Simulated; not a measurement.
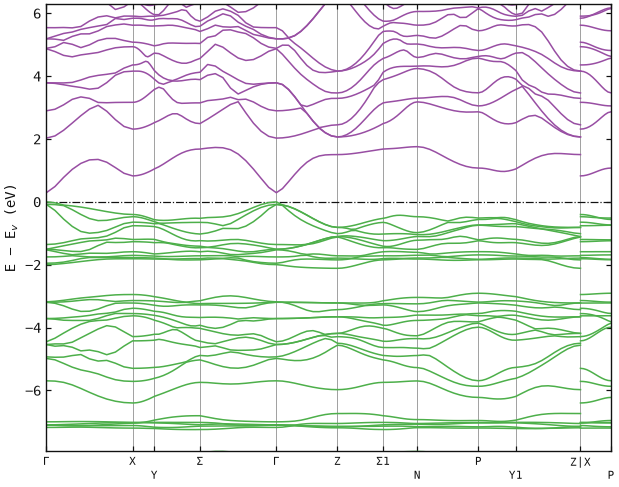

Band structure of ZnCu₂SnS₄, space group I-4, 8 atoms in the primitive cell (a = 5.434 Å, c = 10.850 Å (tetragonal axes)). Method: PBE, built-in PAW, no spin polarisation, no spin-orbit coupling, 7×7×7 k mesh, 420 eV cutoff. Energies are counted from the top of the valence band.

A semiconductor. The gap along this path is 0.29 eV and direct: both edges lie at Γ. The top valence level at Γ is a single band, not degenerate (spin aside). The next level lies only 0.08 eV lower. The top valence band spans 0.8 eV and the lowest conduction band 1.5 eV. The direct gaps are 2.23 eV at N, 2.20 eV at Σ and 2.20 eV at Σ1.

Spin-orbit coupling is left out, which matters for Sn. LDA, GGA and most meta-GGA functionals understate gaps. In reduced coordinates of the cell that was run, X is (0, 0, 0.5), Y is (−0.125, 0.125, 0.5), Σ is (−0.313, 0.313, 0.313), Z is (0.5, 0.5, −0.5), Σ1 is (0.313, 0.687, −0.313), N is (0, 0.5, 0), P is (0.25, 0.25, 0.25) and Y1 is (0.5, 0.5, −0.125).

Cost: the PBE band structure behind this (8 atoms in its input) took 34 s of wall time on 4 threads of Arm Neoverse V2, with a peak memory of 0.97 GiB. The host was shared, and the program was a development build.
